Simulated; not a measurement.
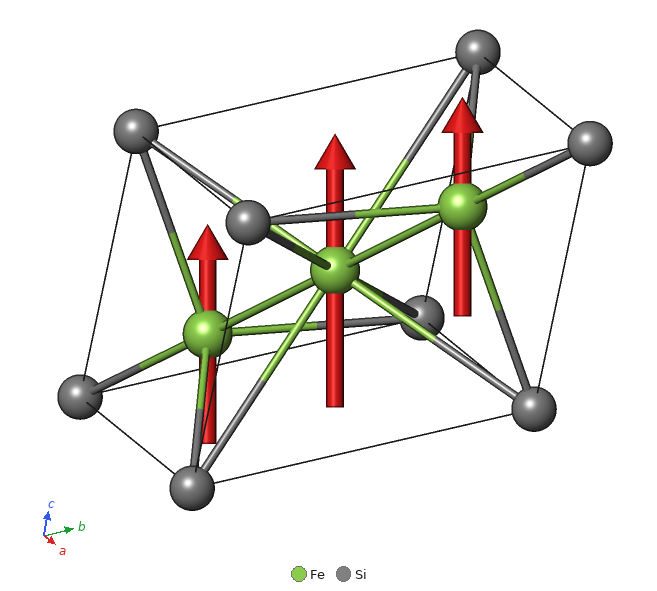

The crystal in a ball-and-stick representation, seen slightly off an axis. Thin lines show the simulation cell, with boundary atoms drawn in all their periodic places. Arrows are the site magnetic moments above 0.25 μB (those induced on non-metal atoms are left out); longer means larger, and red and blue are up and down (without spin-orbit coupling the axis itself is arbitrary).

This is the state reached for Fe₃Si. The calculation used an electronic-structure code, DFT PBE, scalar-relativistic, plane waves, PAW, with plane waves up to 420 eV, a 16×16×16 sampling of the Brillouin zone, Gaussian smearing of 0.1 eV, collinear spins.

Which kind of magnetic order is this?

Ferromagnetic (within this cell). Site moments: 3 Fe +1.3 to +2.5 μB. The net spin moment of the whole cell is 4.9 μB.

Its origin is a structure listed in the Materials Project. It was relaxed with DFT PBE, scalar-relativistic, plane waves, PAW under a constraint or pressure on the cell, so some stress remains.

Timing: the PBE cell relaxation behind this (4 atoms in its input) took 6.4 min on one thread of Arm Neoverse V2, with a peak memory of 1.1 GiB. The host was shared, so the time is rough. The program was a development build.
